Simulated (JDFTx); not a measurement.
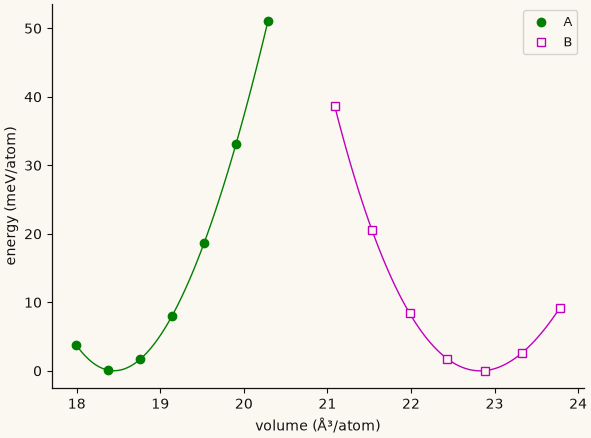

The figure compares two calculations of the energy against volume, each curve from its own zero. The first is for TiS₂, space group P-3m1 (No. 164).

The cell holds 3 atoms.

Calculation (JDFTx 1.7.0 (patched build)): plane-wave DFT, no spin polarisation; energies at scaled volumes of the given cell, shape and fractions fixed, counted from the fit's minimum, third-order Birch-Murnaghan fit. Level: PBEsol.

```json
{"setting": "k mesh", "value": "9×9×5"}
{"setting": "occupations", "value": "Fermi–Dirac"}
{"setting": "smearing width", "value": "0.05 eV"}
{"setting": "potentials", "value": "PseudoDojo SR PBEsol 0.4.1 standard"}
{"setting": "wave cutoff", "value": "1143 eV"}
{"setting": "density cutoff", "value": "9143 eV"}
```

In the second, Ti is replaced by Sn on all its sites, which gives SnS₂ in the same structure. The second calculation uses wave cutoff 979.61 eV and k mesh 8×8×5.

**Which of A and B is the second calculation, and what did the change do?**

B. The equilibrium volume rises from 18.45 to 22.83 Å³/atom (+24 %) and the bulk modulus falls from 104 to 80 GPa (−23 %).

For both, limits of the calculation: the atomic fractions, and in a volume scan the shape, are frozen while scaling, which makes layered, chain and framework solids too stiff.

V0 and the bulk modulus come from third-order Birch–Murnaghan fits.
